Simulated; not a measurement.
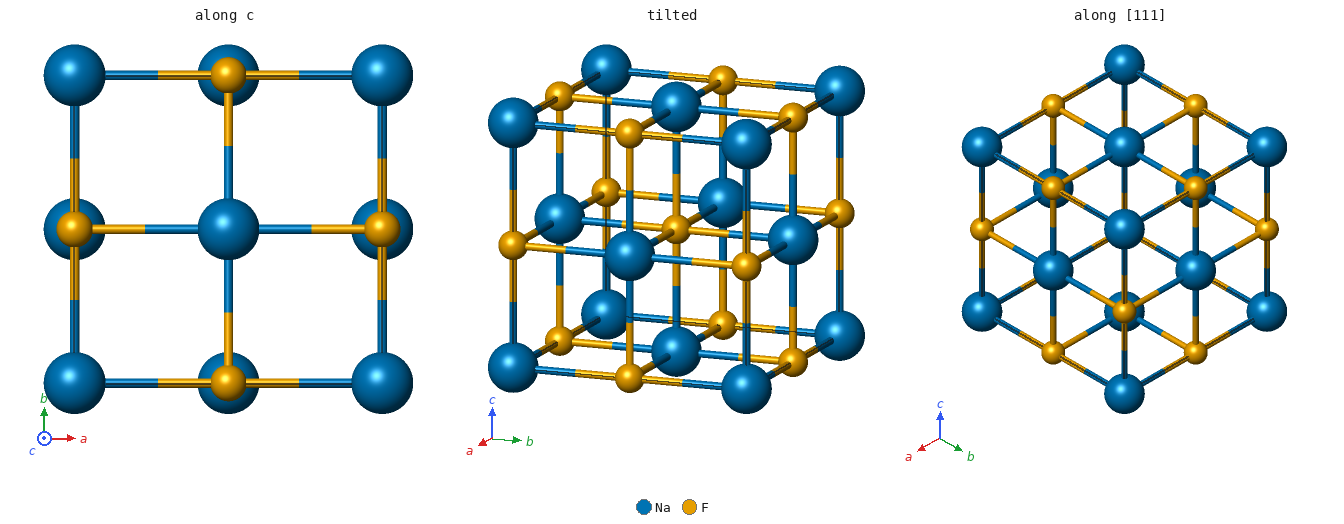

An orthographic ball-and-stick view of the structure, along the c axis, slightly off an axis and along [111]. Atoms at the boundary of the conventional unit cell (the box) are drawn once for each face, edge or corner they touch.

Bonding distances used: F–Na up to 2.66 Å (cut-off distances).

### What is the chemical formula?

NaF. The cell holds 4 Na, 4 F, counting shared atoms by their share.

### Which prototype does it follow?

Rock salt (NaCl type).

### What is the coordination of F?

Six Na in an octahedral arrangement.

The cell started as a structure listed in the Materials Project. Earlier steps of the study may have refined or changed the cell and positions. It was set up as input for a calculation with the program.

Time and hardware: the revPBE single point behind this (2 atoms in its input) lasted 0.03 s of wall time on one thread (processor not recorded). The program was a development build.
